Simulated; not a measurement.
# Run report: ZrSe$_{3}$, geometry relaxation (part 2 of 2)

ZrSe$_{3}$ (8 atoms in the cell); DFT PBEsol, scalar-relativistic, plane waves, PAW, no spin polarisation; cutoff 420 eV, 8×10×4 k-mesh, Gaussian smearing of 0.1 eV. The structure derives from an entry of the Crystallography Open Database.

Geometry of the input (Å; fractional positions):
```
5.3909  0.0000  0.0189
0.0000  3.7502  0.0000
-1.1916  0.0000  9.5008
Zr 0.2839  0.2500  0.6578
Zr 0.7161  0.7500  0.3422
Se 0.7621  0.2500  0.5551
Se 0.2379  0.7500  0.4449
Se 0.4538  0.2500  0.1745
Se 0.5462  0.7500  0.8255
Se 0.8999  0.2500  0.1702
Se 0.1001  0.7500  0.8298
```

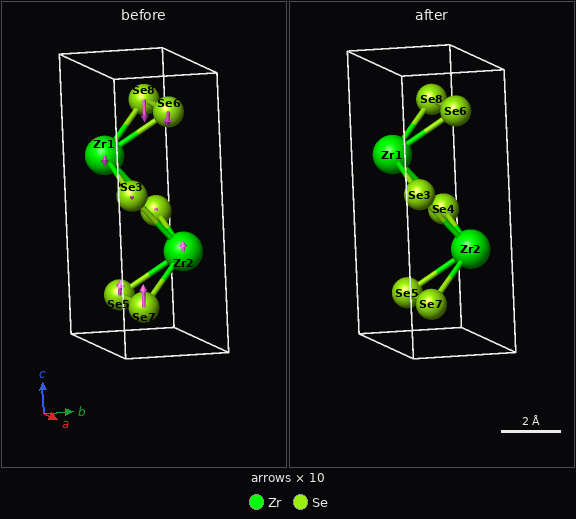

Figure 1. Before (left) and after (right) the relaxation, at one scale (ball-and-stick view of the cell of the calculation, seen slightly off an axis). The pink arrows give the displacements (without the part carried along by the change of the cell), magnified 10 times. The largest moves relative to the cell, 0.080 Å, are those of Se7 and Se8. By element the largest moves are Se 0.080 Å, Zr 0.039 Å. The drawn cell changes at constant volume: a 5.391 → 5.364 Å (−0.5 %), b 3.750 → 3.728 Å (−0.6 %), c 9.575 → 9.680 Å (+1.1 %). Among the contacts that change: Se5–Se7 2.411 → 2.377 Å, Zr1–Se4 2.758 → 2.731 Å, Zr1–Se3 2.868 → 2.848 Å, Zr1–Se6 2.747 → 2.730 Å. The space group stays P2_1/m (No. 11). After 4 geometry steps the energy has fallen by 4.4 meV per atom. The largest force component goes from 0.3 to 0.0053 eV/Å. The pressure goes from −2.44 to −0.45 GPa. The line search rejected the trial step at point 1 (counted from 0) and went back. A last SCF at the same geometry on a re-selected plane-wave basis shifts the energy by next to nothing (0.0 meV per atom). (Atoms are counted from 1 in the order of the input.)

```
basis re-selected at this cell: Δ(F+E_penalty+E_count) = -8.643e-7 eV, ΔP = +0.001 GPa vs the last step (what re-selecting the basis moved, of the pressure what is left beyond the Pulay correction that the steps carried, after the strain that the cell walked since its last selection, with what the two solves' SCF thresholds leave and, on support functions, any second-order correction that the steps lacked; it is no measure of the basis error at this ecutwfc). The dense FFT grid was sized anew with the basis: this SCF ran on 36×25×72 points, the steps before it on 40×27×72, so part of this shift can come from that change (see relax.cell in the input reference). This SCF's stress stands 5.80e-2 GPa from its target on what of the cell is left free (relax.cell.stress_tol is 1.00e-1 GPa) and its largest allowed force component is 5.27e-3 eV/Å (relax.f_tol is 1.00e-2 eV/Å): within both
SCF converged after 6 iterations
Free energy (F): -40811.227405 eV
Harris-Foulkes:  -40811.227405 eV  (|F-HF|=1.75e-10)
Internal energy: -40811.224149 eV  (E = F + TS)
E sigma→0 (E₀):  -40811.225777 eV
Entropy (-TS):   -0.003256 eV (-0.407 meV/atom)
Fermi energy:    9.425725 eV
--- Per-component energies (eV) ---
  E_band       = -2492.401619
  E_kinetic    = 1379.692082
  E_local      = -16881.136884  (includes V_loc(G=0)·N_el)
  E_nonlocal   = -3394.108354
  E_hartree    = 8116.063775
  E_xc         = -943.914118
  E_vxc        = -973.144414  (∫ρ·V_xc dr)
  E_paw        = -17006.650965  (= ΣΔE_a)
  E_vpaw       = 1144.171726  (= ΣTr[D̂ρ^β])
  E_aug_tail   = -0.003590  (compensation charges beyond the density's cutoff)
  E_ewald      = -12087.548239
  E_core_change = 6.382143  (= ΣΔE_core)
  E_smearing   = -0.003256  (= −TS)
  E_closure    = -0.000000  (closes the sum)
  Σ components = -40811.227405   (vs F -40811.227405, Δ=0.00e0)
--- Forces (eV/Å), atoms counted from 1 ---
  atom   1  Zr    -0.00401555    -0.00000000     0.00263446
  atom   2  Zr     0.00401555     0.00000000    -0.00263446
  atom   3  Se    -0.00356901     0.00000000    -0.00445929
  atom   4  Se     0.00356901    -0.00000000     0.00445929
  atom   5  Se     0.00526805    -0.00000000    -0.00035867
  atom   6  Se    -0.00526805     0.00000000     0.00035867
  atom   7  Se     0.00067394     0.00000000     0.00003005
  atom   8  Se    -0.00067394    -0.00000000    -0.00003005
  max |Σ_I F_I| component: 1.08e-19 eV/Å
--- Stress (GPa, compression-positive) ---
       -0.427406      -0.000000      -0.050255
       -0.000000      -0.459159       0.000000
       -0.050255       0.000000      -0.457246
  P = ⅓ Tr σ = -0.4479 GPa (-4.479 kbar)
--- Band table (eV; the first three rows and the last of 108) ---
  k-point 0: bands = ["-39.6308", "-39.6302", "-38.5866", "-38.5865", "-38.5042", "-38.5042", "-38.4910", "-38.4910", "-38.4872", "-38.4872", "-38.4643", "-38.4643", "-38.4572", "-38.4572", "-38.2891", "-38.2890", "-38.2859", "-38.2858", "-38.2813", "-38.2813", "-38.2782", "-38.2782", "-37.6568", "-37.6553", "-37.6536", "-37.6533", "-37.6449", "-37.6447", "-37.6444", "-37.6419", "-37.6383", "-37.6379", "-17.7942", "-17.7643", "-17.6869", "-17.6803", "-17.6277", "-17.6098", "-5.5323", "-5.2640", "-3.6330", "-2.5891", "-1.7764", "-1.7476", "3.2299", "3.5569", "4.5559", "4.7536", "5.0571", "6.2628", "6.3655", "6.7633", "7.3536", "8.2538", "8.4271", "8.5185", "8.6089", "8.7277", "9.1539", "9.3973", "9.9752", "10.3284", "12.0828", "12.1931", "12.4224", "12.5654", "12.7272", "12.9125", "12.9147", "13.5851", "13.6286", "14.1790"]
  k-point 1: bands = ["-39.6308", "-39.6302", "-38.5866", "-38.5865", "-38.5042", "-38.5042", "-38.4910", "-38.4910", "-38.4872", "-38.4872", "-38.4643", "-38.4643", "-38.4572", "-38.4572", "-38.2891", "-38.2890", "-38.2859", "-38.2858", "-38.2813", "-38.2813", "-38.2782", "-38.2782", "-37.6568", "-37.6553", "-37.6536", "-37.6533", "-37.6449", "-37.6447", "-37.6444", "-37.6419", "-37.6383", "-37.6379", "-17.7942", "-17.7644", "-17.6869", "-17.6803", "-17.6277", "-17.6098", "-5.4975", "-5.3086", "-3.6192", "-2.5894", "-1.7771", "-1.7469", "3.2453", "3.5528", "4.2200", "4.7558", "5.5440", "6.2590", "6.3607", "6.7746", "7.3780", "8.1468", "8.2439", "8.5522", "8.6151", "8.7207", "9.1357", "9.3658", "9.8303", "10.4786", "12.0914", "12.1700", "12.4355", "12.5750", "12.6778", "12.9001", "12.9335", "13.7182", "13.8561", "14.1608"]
  k-point 2: bands = ["-39.6308", "-39.6302", "-38.5866", "-38.5865", "-38.5042", "-38.5042", "-38.4910", "-38.4910", "-38.4872", "-38.4872", "-38.4643", "-38.4643", "-38.4572", "-38.4572", "-38.2891", "-38.2890", "-38.2859", "-38.2858", "-38.2813", "-38.2813", "-38.2782", "-38.2782", "-37.6568", "-37.6553", "-37.6536", "-37.6533", "-37.6449", "-37.6447", "-37.6444", "-37.6419", "-37.6383", "-37.6379", "-17.7942", "-17.7644", "-17.6869", "-17.6803", "-17.6277", "-17.6098", "-5.4108", "-5.4047", "-3.6056", "-2.5896", "-1.7778", "-1.7462", "3.2683", "3.5385", "4.0379", "4.7564", "5.9191", "6.2550", "6.3564", "6.8205", "7.4028", "7.8131", "8.2044", "8.5930", "8.6224", "8.7126", "9.1190", "9.3341", "9.7665", "10.5533", "12.0673", "12.1911", "12.4496", "12.5767", "12.6375", "12.8855", "12.9524", "13.8458", "14.1173", "14.2089"]
  k-point 107: bands = ["-39.6241", "-39.6241", "-38.5803", "-38.5803", "-38.5099", "-38.5099", "-38.4888", "-38.4888", "-38.4864", "-38.4864", "-38.4660", "-38.4660", "-38.4594", "-38.4594", "-38.2878", "-38.2878", "-38.2852", "-38.2852", "-38.2808", "-38.2808", "-38.2777", "-38.2777", "-37.6567", "-37.6567", "-37.6533", "-37.6533", "-37.6440", "-37.6440", "-37.6433", "-37.6433", "-37.6374", "-37.6374", "-17.8576", "-17.8576", "-17.7395", "-17.7395", "-17.6038", "-17.6038", "-4.6645", "-4.6645", "-2.7836", "-2.7836", "-2.5633", "-2.5633", "4.1710", "4.1710", "5.5069", "5.5069", "5.6157", "5.6157", "6.3914", "6.3914", "6.7222", "6.7222", "7.1674", "7.1674", "7.6210", "7.6210", "7.8358", "7.8358", "9.6591", "9.6591", "11.8618", "11.8618", "12.1888", "12.1888", "12.7121", "12.7121", "13.3834", "13.3834", "14.1111", "14.1111"]
--- Relaxed structure (5 steps of the walk, 4 accepted, 1 SCFs on fresh bases) ---
  F+E_penalty+E_count = -40811.22740527 eV   max|allowed force component| = 5.268e-3 eV/Å   (the final SCF, on the basis selected at the relaxed cell)
  cell:  # Å, volume = 192.1615 Å³
    - [5.363622580154851, 1.7865333710769134e-34, 0.017995212785531747]
    - [1.2516160776286664e-34, 3.7277205665345976, -2.5036802047849155e-34]
    - [-1.187572912682057, -6.740537336671077e-34, 9.606934577285783]
  atoms:
    - { symbol: Zr, position: [0.2836600346045015, 0.25, 0.6537494225446719] }
    - { symbol: Zr, position: [0.7163399653954984, 0.75, 0.3462505774553282] }
    - { symbol: Se, position: [0.7620524048358807, 0.25, 0.5538823790421571] }
    - { symbol: Se, position: [0.2379475951641194, 0.75, 0.44611762095784313] }
    - { symbol: Se, position: [0.4575583111609378, 0.25, 0.18021526603428453] }
    - { symbol: Se, position: [0.5424416888390623, 0.75, 0.8197847339657156] }
    - { symbol: Se, position: [0.900358880946702, 0.25, 0.17842258732675234] }
    - { symbol: Se, position: [0.09964111905329799, 0.75, 0.8215774126732478] }
```

Trajectory as extended XYZ (Å, eV, eV/Å), 6 frames, from step=1 to step=6
```
8
Lattice="5.3909 0.0000 0.0189 0.0000 3.7502 0.0000 -1.1916 0.0000 9.5008" Properties=species:S:1:pos:R:3:forces:R:3 step=1 energy=-40811.19222 pressure_GPa=-2.44
Zr    0.7465    0.9376    6.2546    0.0032   0.0000   0.0291
Zr    3.4528    2.8127    3.2651   -0.0032   0.0000  -0.0291
Se    3.4471    0.9376    5.2882    0.0013   0.0000  -0.1427
Se    0.7521    2.8127    4.2316   -0.0013   0.0000   0.1427
Se    2.2382    0.9376    1.6664    0.2979   0.0000   0.1839
Se    1.9611    2.8127    7.8534   -0.2979   0.0000  -0.1839
Se    4.6487    0.9376    1.6337   -0.2952   0.0000   0.1920
Se   -0.4494    2.8127    7.8861    0.2952   0.0000  -0.1920
8
Lattice="5.3504 0.0000 0.0182 0.0000 3.7378 0.0000 -1.1843 0.0000 9.6045" Properties=species:S:1:pos:R:3:forces:R:3 step=2 energy=-40811.11594 pressure_GPa=2.30 accepted=F
Zr    0.7401    0.9345    6.2408   -0.0068   0.0000  -0.1447
Zr    3.4260    2.8034    3.3819    0.0068   0.0000   0.1447
Se    3.4210    0.9345    5.3295   -0.0010   0.0000   0.2023
Se    0.7451    2.8034    4.2932    0.0010   0.0000  -0.2023
Se    2.2249    0.9345    1.8751   -0.1233   0.0000  -0.4878
Se    1.9412    2.8034    7.7476    0.1233   0.0000   0.4878
Se    4.6105    0.9345    1.8467    0.1176   0.0000  -0.4590
Se   -0.4444    2.8034    7.7760   -0.1176   0.0000   0.4590
8
Lattice="5.3607 0.0000 0.0180 0.0000 3.7239 0.0000 -1.1870 0.0000 9.6220" Properties=species:S:1:pos:R:3:forces:R:3 step=3 energy=-40811.22588 pressure_GPa=-0.60
Zr    0.7413    0.9310    6.3056   -0.0007   0.0000  -0.0685
Zr    3.4324    2.7929    3.3344    0.0007   0.0000   0.0685
Se    3.4271    0.9310    5.3379   -0.0025   0.0000   0.0131
Se    0.7466    2.7929    4.3021    0.0025   0.0000  -0.0131
Se    2.2300    0.9310    1.7512    0.0431   0.0000  -0.0147
Se    1.9437    2.7929    7.8888   -0.0431   0.0000   0.0147
Se    4.6175    0.9310    1.7216   -0.0462   0.0000   0.0039
Se   -0.4438    2.7929    7.9184    0.0462   0.0000  -0.0039
8
Lattice="5.3636 0.0000 0.0164 0.0000 3.7258 0.0000 -1.1903 0.0000 9.6122" Properties=species:S:1:pos:R:3:forces:R:3 step=4 energy=-40811.22695 pressure_GPa=-0.46
Zr    0.7407    0.9315    6.2900   -0.0015   0.0000  -0.0286
Zr    3.4326    2.7944    3.3386    0.0015   0.0000   0.0286
Se    3.4272    0.9315    5.3389    0.0003   0.0000  -0.0295
Se    0.7460    2.7944    4.2897   -0.0003   0.0000   0.0295
Se    2.2342    0.9315    1.7515    0.0200   0.0000  -0.0223
Se    1.9391    2.7944    7.8771   -0.0200   0.0000   0.0223
Se    4.6157    0.9315    1.7251   -0.0229   0.0000  -0.0050
Se   -0.4424    2.7944    7.9035    0.0229   0.0000   0.0050
8
Lattice="5.3636 0.0000 0.0180 0.0000 3.7277 0.0000 -1.1876 0.0000 9.6069" Properties=species:S:1:pos:R:3:forces:R:3 step=5 energy=-40811.22740 pressure_GPa=-0.45
Zr    0.7451    0.9319    6.2856   -0.0040   0.0000   0.0026
Zr    3.4310    2.7958    3.3393    0.0040   0.0000  -0.0026
Se    3.4296    0.9319    5.3348   -0.0036   0.0000  -0.0044
Se    0.7465    2.7958    4.2901    0.0036   0.0000   0.0044
Se    2.2402    0.9319    1.7395    0.0053   0.0000  -0.0003
Se    1.9359    2.7958    7.8854   -0.0053   0.0000   0.0003
Se    4.6173    0.9319    1.7303    0.0007   0.0000   0.0000
Se   -0.4412    2.7958    7.8946   -0.0007   0.0000   0.0000
8
Lattice="5.3636 0.0000 0.0180 0.0000 3.7277 0.0000 -1.1876 0.0000 9.6069" Properties=species:S:1:pos:R:3:forces:R:3 step=6 energy=-40811.22740 pressure_GPa=-0.45
Zr    0.7451    0.9319    6.2856   -0.0040   0.0000   0.0026
Zr    3.4310    2.7958    3.3393    0.0040   0.0000  -0.0026
Se    3.4296    0.9319    5.3348   -0.0036   0.0000  -0.0045
Se    0.7465    2.7958    4.2901    0.0036   0.0000   0.0045
Se    2.2402    0.9319    1.7395    0.0053   0.0000  -0.0004
Se    1.9359    2.7958    7.8854   -0.0053   0.0000   0.0004
Se    4.6173    0.9319    1.7303    0.0007   0.0000   0.0000
Se   -0.4412    2.7958    7.8946   -0.0007   0.0000   0.0000
```

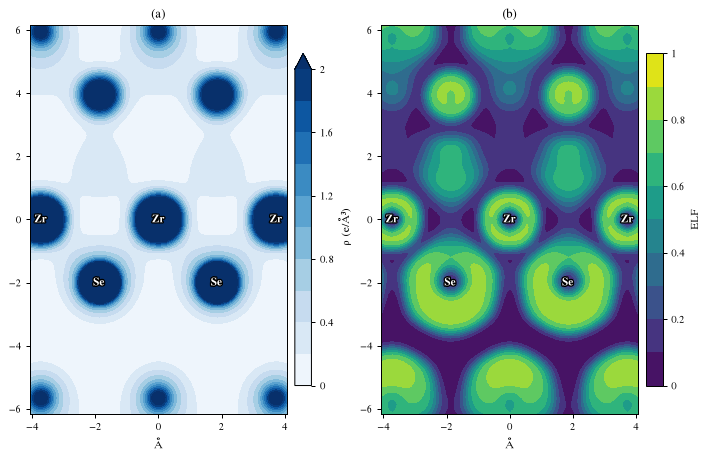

Figure 2. (a) valence electron density; (b) ELF on the (101) plane of the conventional cell. Atoms in the plane: Zr and Se. Zr–Se (2.73 Å): ρ at the midpoint is about 0.36 e/Å³; the ELF is about 0.45 at the midpoint. Away from the nuclei the density in this plane falls to 0.02 e/Å³ at its lowest. The strong features right at Zr lie inside the PAW spheres (semicore, d or f shells) and say nothing about bonding. In a PAW calculation such maps are meaningful between the atoms, not at the nuclei.

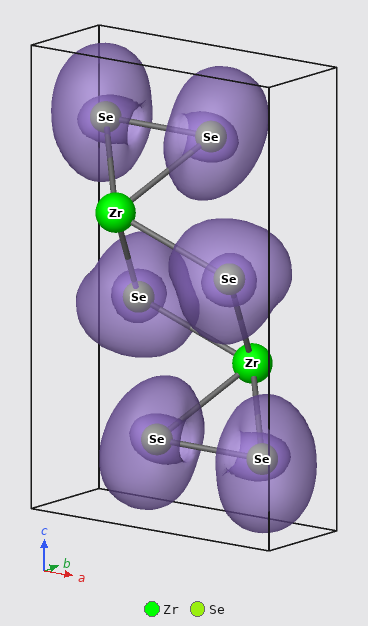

Figure 3. Isosurface of the ELF at 0.65 (purple), seen slightly off an axis. Only the valence region is drawn (cores and ρ < 0.01 e/Å³ removed). Sticks mark near contacts. The outline is the cell set on symmetry axes. Along the contacts the grid gives the following. Se–Se (2.38 Å): the ELF peaks at about 0.60 between the atoms. Zr–Se (2.73 Å): the ELF is about 0.45 at the midpoint.

Timing: a run of the PBEsol fixed-volume relaxation behind this (8 atoms in its input) took 2.8 min of wall time on 4 threads of Intel Xeon Platinum 8375C (Ice Lake), with a peak memory of 1.4 GiB. Command: `dft run input.yaml --threads 4 --pin off --max-ram 10240MiB --backend cpu --events-out ev --progress --plain --runs-dir out`. The host was shared, and the program was a development build.
